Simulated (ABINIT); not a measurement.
# Single-point calculation of PtS2

- system: PtS2 (P-3m1, 3 atoms in the cell)
- method: Kohn-Sham DFT of a periodic cell, PBE, spin-orbit coupling, JTH PAW PBE v2.0, no spin polarisation (ABINIT 10.8.3)

The structure derives from an entry of the Crystallography Open Database.

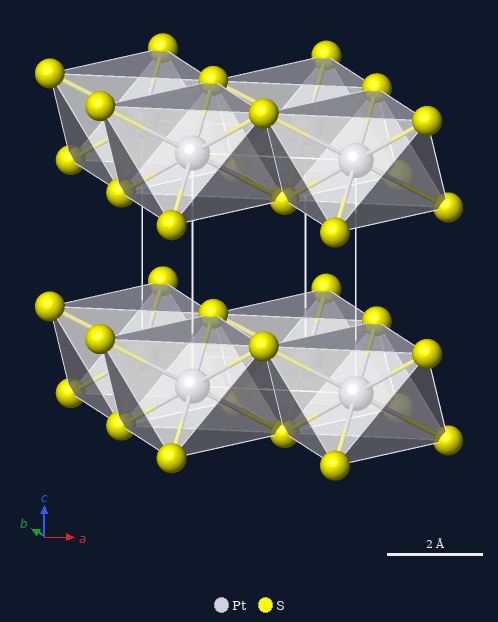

Figure 1. The structure as given in the input (polyhedral view of the cell of the calculation, seen slightly off an axis; polyhedra are completed across the faces of the cell).

**Summary**

- outcome: converged
- space group (tolerance 0.01 Å): P-3m1 (164)
- electrons treated: 22
- free energy: −1298.3850 eV
- Fermi energy: 7.116 eV
- gap on the k-point mesh: 0.84 eV
- pressure: 12.49 GPa
- largest force (length of the vector): 1.400 eV/Å
- hardware: 1 thread of Arm Neoverse V1, 24 GiB of memory available, shared host
- wall time: 2.9 min
- peak memory: 0.15 GiB

Points of doubt noted for this run: cutoff too low for stress. The cell is under a pressure of 12.5 GPa at this level, so it is not at its volume of zero pressure.

**Input file**
```
pp_dirpath "./"
pseudos "Pt.GGA_PBE-JTH.xml, S.GGA_PBE-JTH.xml"

acell 3*1.0
rprim
     6.6956776048     0.0000000000     0.0000000000
    -3.3478388024     5.7986269013     0.0000000000
     0.0000000000     0.0000000000     9.5219519968
ntypat 2
znucl 78 16
natom 3
typat 1 2 2
xred
     0.0000000000     0.0000000000     0.0000000000
     0.6666666667     0.3333333333     0.7730000000
     0.3333333333     0.6666666667     0.2270000000

ecut 15.0
pawecutdg 30.0

kptopt 4
ngkpt 7 7 4
nshiftk 1
shiftk 0.0 0.0 0.0

ixc 11

nband 30
occopt 3
tsmear 0.00183747

nspinor 2
nspden 1
pawspnorb 1

nstep 100
tolvrs 1.0e-9

iomode 3
prtwf 0
prteig 0
prtebands 0
prtden 1
prtvha 1
prtvclmb 1
prtpot 1
```

Launch command:
```bash
abinit run.abi > log 2>&1
```

**Output**
```
.Version 10.8.3 of ABINIT
 Symmetries : space group P3 2 1 (#150); Bravais hP (primitive hexag.)
================================================================================
 Values of the parameters that define the memory need of the present run
     intxc =       0    ionmov =       0      iscf =      17    lmnmax =      18
     lnmax =       6     mgfft =      36  mpssoang =       3    mqgrid =    3001
     natom =       3  nloc_mem =       2    nspden =       1   nspinor =       2
    nsppol =       1      nsym =       6    n1xccc =       1    ntypat =       2
    occopt =       3   xclevel =       2
       mpw =        1044          nfft =       20736          nkpt =          41
 PAW method is used; the additional fine FFT grid is defined by:
   mgfftf=        48    nfftf =     62208
================================================================================
================================================================================

--------------------------------------------------------------------------------
------------- Echo of variables that govern the present computation ------------
--------------------------------------------------------------------------------
 -outvars: echo values of preprocessed input variables --------
            acell      1.0000000000E+00  1.0000000000E+00  1.0000000000E+00 Bohr
              amu      1.95080000E+02  3.20660000E+01
             ecut      1.50000000E+01 Hartree
              ixc          11
           kptopt           4
         kptrlatt        7    0    0      0    7    0      0    0    4
          kptrlen      3.80878080E+01
            natom           3
            nband          30
            ngfft          24      24      36
          ngfftdg          36      36      48
             nkpt          41
          nspinor           2
            nstep         100
             nsym           6
           ntypat           2
           occopt           3
        pawcpxocc           2
        pawecutdg      3.00000000E+01 Hartree
        pawspnorb           1
         pawxcdev           0
        prtebands           0
           prteig           0
           prtpot           1
         prtvclmb           1
           prtvha           1
            prtwf           0
            rprim      6.6956776048E+00  0.0000000000E+00  0.0000000000E+00
                      -3.3478388024E+00  5.7986269013E+00  0.0000000000E+00
                       0.0000000000E+00  0.0000000000E+00  9.5219519968E+00
          spgroup         150
           tolvrs      1.00000000E-09
           tsmear      1.83747000E-03 Hartree
            typat      1  2  2
           useylm           1
           xangst      0.0000000000E+00  0.0000000000E+00  0.0000000000E+00
                       1.7715999988E+00  1.0228337362E+00  3.8949923974E+00
                      -3.0056425960E-16  2.0456674724E+00  1.1438075992E+00
            xcart      0.0000000000E+00  0.0000000000E+00  0.0000000000E+00
                       3.3478388024E+00  1.9328756338E+00  7.3604688935E+00
                      -5.6798413389E-16  3.8657512675E+00  2.1614831033E+00
             xred      0.0000000000E+00  0.0000000000E+00  0.0000000000E+00
                       6.6666666667E-01  3.3333333333E-01  7.7300000000E-01
                       3.3333333333E-01  6.6666666667E-01  2.2700000000E-01
            znucl       78.00000   16.00000

================================================================================

 chkinp: Checking input parameters for consistency.

================================================================================
== DATASET  1 ==================================================================

--- !DatasetInfo
iteration_state: {dtset: 1, }
dimensions: {natom: 3, nkpt: 41, mband: 30, nsppol: 1, nspinor: 2, nspden: 1, mpw: 1044, }
cutoff_energies: {ecut:  15.0, pawecutdg:  30.0, }
electrons: {nelect:   2.20000000E+01, charge:   0.00000000E+00, occopt:   3.00000000E+00, tsmear:   1.83747000E-03, }
meta: {optdriver: 0, ionmov: 0, optcell: 0, iscf: 17, paral_kgb: 0, }
...

 Exchange-correlation functional for the present dataset will be:
  GGA: Perdew-Burke-Ernzerhof functional - ixc=11
  J.P.Perdew, K.Burke, M.Ernzerhof, PRL 77, 3865 (1996)

 Real(R)+Recip(G) space primitive vectors, cartesian coordinates (Bohr,Bohr^-1):
 R(1)=  6.6956776  0.0000000  0.0000000  G(1)=  0.1493501  0.0862273  0.0000000
 R(2)= -3.3478388  5.7986269  0.0000000  G(2)=  0.0000000  0.1724546  0.0000000
 R(3)=  0.0000000  0.0000000  9.5219520  G(3)=  0.0000000  0.0000000  0.1050205
 Unit cell volume ucvol=  3.6969680E+02 bohr^3
 Angles (23,13,12)=  9.00000000E+01  9.00000000E+01  1.20000000E+02 degrees

 Coarse grid specifications (used for wave-functions):

 getcut: wavevector=  0.0000  0.0000  0.0000  ngfft=  24  24  36
         ecut(hartree)=     15.000   => boxcut(ratio)=   2.05592

 Fine grid specifications (used for densities):

 getcut: wavevector=  0.0000  0.0000  0.0000  ngfft=  36  36  48
         ecut(hartree)=     30.000   => boxcut(ratio)=   2.04451

--- Pseudopotential description ------------------------------------------------
- pspini: atom type   1  psp file is ./Pt.GGA_PBE-JTH.xml
 Pseudopotential format is: paw10
 basis_size (lnmax)=  6 (lmn_size= 18), orbitals=   0   0   1   1   2   2
 Spheres core radius: rc_sph= 2.51621648
 Shapefunction is SIN type: shapef(r)=[sin(pi*r/rshp)/(pi*r/rshp)]**2
 Radius for shape functions =  2.25451594
 Compensation charge density is not taken into account in XC energy/potential

- pspini: atom type   2  psp file is ./S.GGA_PBE-JTH.xml
 Pseudopotential format is: paw10
 basis_size (lnmax)=  4 (lmn_size=  8), orbitals=   0   0   1   1
 Spheres core radius: rc_sph= 1.90380259
 Shapefunction is SIN type: shapef(r)=[sin(pi*r/rshp)/(pi*r/rshp)]**2
 Radius for shape functions =  1.40128485
 Compensation charge density is not taken into account in XC energy/potential

   8.43971520E+02                                ecore*ucvol(ha*bohr**3)
--------------------------------------------------------------------------------

================================================================================

--- !BeginCycle
iteration_state: {dtset: 1, }
solver: {iscf: 17, nstep: 100, nline: 4, wfoptalg: 10, }
tolerances: {tolvrs: 1.00E-09, }
...

     iter   Etot(hartree)      deltaE(h)  residm     nres2
 ETOT  1  -47.638743707583    -4.764E+01 7.831E-02 1.488E+01
 ETOT  2  -47.826544610160    -1.878E-01 3.166E-02 1.400E+01
 ETOT  3  -47.695622877659     1.309E-01 8.184E-03 1.644E+00
 ETOT  4  -47.715085942251    -1.946E-02 5.529E-03 3.801E-01
 ETOT  5  -47.714835927546     2.500E-04 3.400E-03 7.258E-02
 ETOT  6  -47.714726468455     1.095E-04 7.767E-04 3.949E-02
 ETOT  7  -47.714863966519    -1.375E-04 1.077E-03 3.159E-02
 ETOT  8  -47.714818262453     4.570E-05 2.866E-04 2.078E-02
 ETOT  9  -47.714804198998     1.406E-05 5.478E-04 1.575E-02
 ETOT 10  -47.714804129808     6.919E-08 1.592E-04 1.344E-02
 ETOT 11  -47.714801586163     2.544E-06 2.338E-04 1.239E-02
 ETOT 12  -47.714770574391     3.101E-05 1.530E-04 2.514E-03
 ETOT 13  -47.714767863294     2.711E-06 2.054E-04 5.925E-04
 ETOT 14  -47.714768273694    -4.104E-07 1.297E-04 1.397E-04
 ETOT 15  -47.714768033458     2.402E-07 1.875E-04 3.339E-05
 ETOT 16  -47.714768476226    -4.428E-07 1.647E-04 9.750E-05
 ETOT 17  -47.714768272804     2.034E-07 3.403E-04 2.147E-05
 ETOT 18  -47.714768223912     4.889E-08 2.923E-04 9.680E-07
 ETOT 19  -47.714768245979    -2.207E-08 5.110E-04 1.759E-07
 ETOT 20  -47.714768245903     7.610E-11 3.693E-04 1.791E-08
 ETOT 21  -47.714768246197    -2.938E-10 5.292E-04 6.734E-09
 ETOT 22  -47.714768246117     7.996E-11 3.214E-04 3.430E-08
 ETOT 23  -47.714768246109     7.631E-12 3.902E-04 1.245E-08
 ETOT 24  -47.714768246149    -3.955E-11 2.080E-04 7.587E-10

 At SCF step   24       nres2   =  7.59E-10 < tolvrs=  1.00E-09 =>converged.

 Cartesian components of stress tensor (hartree/bohr^3)
  sigma(1 1)= -4.45805152E-04  sigma(3 2)=  0.00000000E+00
  sigma(2 2)= -4.45805152E-04  sigma(3 1)=  0.00000000E+00
  sigma(3 3)= -3.82021197E-04  sigma(2 1)=  0.00000000E+00

--- !ResultsGS
iteration_state: {dtset: 1, }
comment   : Summary of ground state results
lattice_vectors:
- [  6.6956776,   0.0000000,   0.0000000, ]
- [ -3.3478388,   5.7986269,   0.0000000, ]
- [  0.0000000,   0.0000000,   9.5219520, ]
lattice_lengths: [   6.69568,    6.69568,    9.52195, ]
lattice_angles: [ 90.000,  90.000, 120.000, ] # degrees, (23, 13, 12)
lattice_volume:   3.6969680E+02
convergence: {deltae: -3.955E-11, res2:  7.587E-10, residm:  2.080E-04, diffor: null, }
etotal    :  -4.77147682E+01
entropy   :   0.00000000E+00
fermie    :   2.61503091E-01
cartesian_stress_tensor: # hartree/bohr^3
- [ -4.45805152E-04,   0.00000000E+00,   0.00000000E+00, ]
- [  0.00000000E+00,  -4.45805152E-04,   0.00000000E+00, ]
- [  0.00000000E+00,   0.00000000E+00,  -3.82021197E-04, ]
pressure_GPa:   1.2491E+01
xred      :
- [  0.0000E+00,   0.0000E+00,   0.0000E+00, Pt]
- [  6.6667E-01,   3.3333E-01,   7.7300E-01,  S]
- [  3.3333E-01,   6.6667E-01,   2.2700E-01,  S]
cartesian_forces: # hartree/bohr
- [ -2.68097857E-29,  -1.54786370E-29,  -0.00000000E+00, ]
- [  5.36195714E-29,  -6.19145479E-29,  -2.72182506E-02, ]
- [ -2.68097857E-29,   7.73931849E-29,   2.72182506E-02, ]
force_length_stats: {min:   3.09572740E-29, max:   2.72182506E-02, mean:   1.81455004E-02, }
...

 Integrated electronic density in atomic spheres:
 ------------------------------------------------
 Atom  Sphere_radius  Integrated_density
    1        2.51622          8.87533749
    2        1.90380          3.59068833
    3        1.90380          3.59068833

================================================================================

 ----iterations are completed or convergence reached----

 Mean square residual over all n,k,spin=   27.387E-08; max=  20.804E-05
 reduced coordinates (array xred) for    3 atoms
       0.000000000000      0.000000000000      0.000000000000
       0.666666666667      0.333333333333      0.773000000000
       0.333333333333      0.666666666667      0.227000000000
 rms dE/dt=  1.2217E-01; max dE/dt=  2.5917E-01; dE/dt below (all hartree)
    1       0.000000000000      0.000000000000      0.000000000000
    2      -0.000000000000      0.000000000000      0.259170875692
    3       0.000000000000     -0.000000000000     -0.259170875692

 cartesian coordinates (angstrom) at end:
    1      0.00000000000000     0.00000000000000     0.00000000000000
    2      1.77159999880500     1.02283373620511     3.89499239737218
    3     -0.00000000000000     2.04566747241022     1.14380759922831

 cartesian forces (hartree/bohr) at end:
    1     -0.00000000000000    -0.00000000000000    -0.00000000000000
    2      0.00000000000000    -0.00000000000000    -0.02721825060441
    3     -0.00000000000000     0.00000000000000     0.02721825060441
 frms,max,avg= 1.2830806E-02 2.7218251E-02   0.000E+00  0.000E+00  0.000E+00 h/b

 cartesian forces (eV/Angstrom) at end:
    1     -0.00000000000000    -0.00000000000000    -0.00000000000000
    2      0.00000000000000    -0.00000000000000    -1.39961872011664
    3     -0.00000000000000     0.00000000000000     1.39961872011664
 frms,max,avg= 6.5978659E-01 1.3996187E+00   0.000E+00  0.000E+00  0.000E+00 e/A
 length scales=  1.000000000000  1.000000000000  1.000000000000 bohr
              =  0.529177210544  0.529177210544  0.529177210544 angstroms
 Fermi (or HOMO) energy (hartree) =   0.26150   Average Vxc (hartree)=  -0.38361
 Eigenvalues (hartree) for nkpt=  41  k points:
 kpt#   1, nband= 30, wtk=  0.00510, kpt=  0.0000  0.0000  0.0000 (reduced coord)
  -0.32644   -0.32644   -0.20694   -0.20694   -0.02238   -0.02238   -0.01340   -0.01340
  -0.00375   -0.00375    0.09326    0.09326    0.10269    0.10269    0.18292    0.18292
   0.19933    0.19933    0.20972    0.20972    0.24346    0.24346    0.33030    0.33030
   0.34192    0.34192    0.41981    0.41981    0.45695    0.45695
      occupation numbers for kpt#   1
   1.00000    1.00000    1.00000    1.00000    1.00000    1.00000    1.00000    1.00000
   1.00000    1.00000    1.00000    1.00000    1.00000    1.00000    1.00000    1.00000
   1.00000    1.00000    1.00000    1.00000    0.99995    0.99995    0.00000    0.00000
   0.00000    0.00000    0.00000    0.00000    0.00000    0.00000
 prteigrs : prtvol=0 or 1, do not print more k-points.

--- !EnergyTerms
iteration_state     : {dtset: 1, }
comment             : Components of total free energy in Hartree
kinetic             :  1.71598833276803E+01
hartree             :  9.73025260379207E+00
xc                  : -1.03872831441974E+01
Ewald energy        : -4.27700575687079E+01
psp_core            :  2.28287484820785E+00
local_psp           : -3.03747314422454E+01
PAW spherical_terms :  6.64425591421086E+00
internal            : -4.77148054612597E+01
'-kT*entropy'       : -7.25920100266298E-07
total_energy        : -4.77148061871798E+01
total_energy_eV     : -1.29838602081147E+03
...

--- !EnergyTermsDC
iteration_state     : {dtset: 1, }
comment             : '"Double-counting" decomposition of free energy'
band_energy         :  6.99849338758789E-01
Ewald energy        : -4.27700575687079E+01
psp_core            :  2.28287484820785E+00
xc_dc               : -9.03873250385997E+00
PAW spherical_terms :  1.11129836537249E+00
internal            : -4.77147675202288E+01
'-kT*entropy'       : -7.25920100266298E-07
total_energy_dc     : -4.77147682461489E+01
total_energy_dc_eV  : -1.29838498838343E+03
...

--- !EnergyTermsWithPAWCore
iteration_state     : {dtset: 1, }
comment             : 'Components of total free energy, including PAW core contributions'
Total energy        : -1.92121778557494E+04
Total energy DC     : -1.92121778178083E+04
Total energy (eV)   : -5.22789992259279E+05
Total energy DC (eV): -5.22789991226851E+05
...

 Cartesian components of stress tensor (hartree/bohr^3)
  sigma(1 1)= -4.45805152E-04  sigma(3 2)=  0.00000000E+00
  sigma(2 2)= -4.45805152E-04  sigma(3 1)=  0.00000000E+00
  sigma(3 3)= -3.82021197E-04  sigma(2 1)=  0.00000000E+00

-Cartesian components of stress tensor (GPa)         [Pressure=  1.2491E+01 GPa]
- sigma(1 1)= -1.31160404E+01  sigma(3 2)=  0.00000000E+00
- sigma(2 2)= -1.31160404E+01  sigma(3 1)=  0.00000000E+00
- sigma(3 3)= -1.12394517E+01  sigma(2 1)=  0.00000000E+00

== END DATASET(S) ==============================================================
================================================================================

 -outvars: echo values of variables after computation  --------
            acell      1.0000000000E+00  1.0000000000E+00  1.0000000000E+00 Bohr
           etotal     -4.7714768246E+01
            fcart     -2.6809785676E-29 -1.5478636977E-29 -0.0000000000E+00
                       5.3619571353E-29 -6.1914547909E-29 -2.7218250604E-02
                      -2.6809785676E-29  7.7393184886E-29  2.7218250604E-02
            rprim      6.6956776048E+00  0.0000000000E+00  0.0000000000E+00
                      -3.3478388024E+00  5.7986269013E+00  0.0000000000E+00
                       0.0000000000E+00  0.0000000000E+00  9.5219519968E+00
           strten     -4.4580515230E-04 -4.4580515228E-04 -3.8202119697E-04
                       0.0000000000E+00  0.0000000000E+00  0.0000000000E+00
           xangst      0.0000000000E+00  0.0000000000E+00  0.0000000000E+00
                       1.7715999988E+00  1.0228337362E+00  3.8949923974E+00
                      -3.0056425960E-16  2.0456674724E+00  1.1438075992E+00
             xred      0.0000000000E+00  0.0000000000E+00  0.0000000000E+00
                       6.6666666667E-01  3.3333333333E-01  7.7300000000E-01
                       3.3333333333E-01  6.6666666667E-01  2.2700000000E-01
 Calculation completed.
```

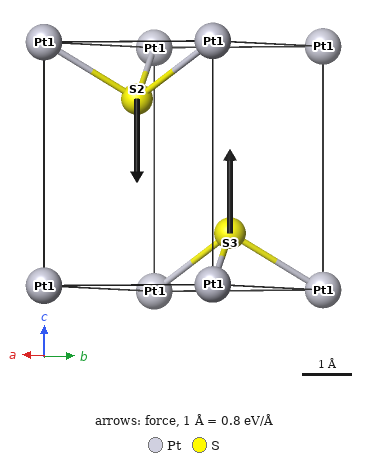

Figure 2. Forces on the atoms as black arrows (ball-and-stick view of the cell of the calculation, seen at an oblique angle; atoms are numbered from 1 in the order of the input). The largest act on S2, S3 (1.40 eV/Å). The geometry is not a stationary point of this energy.
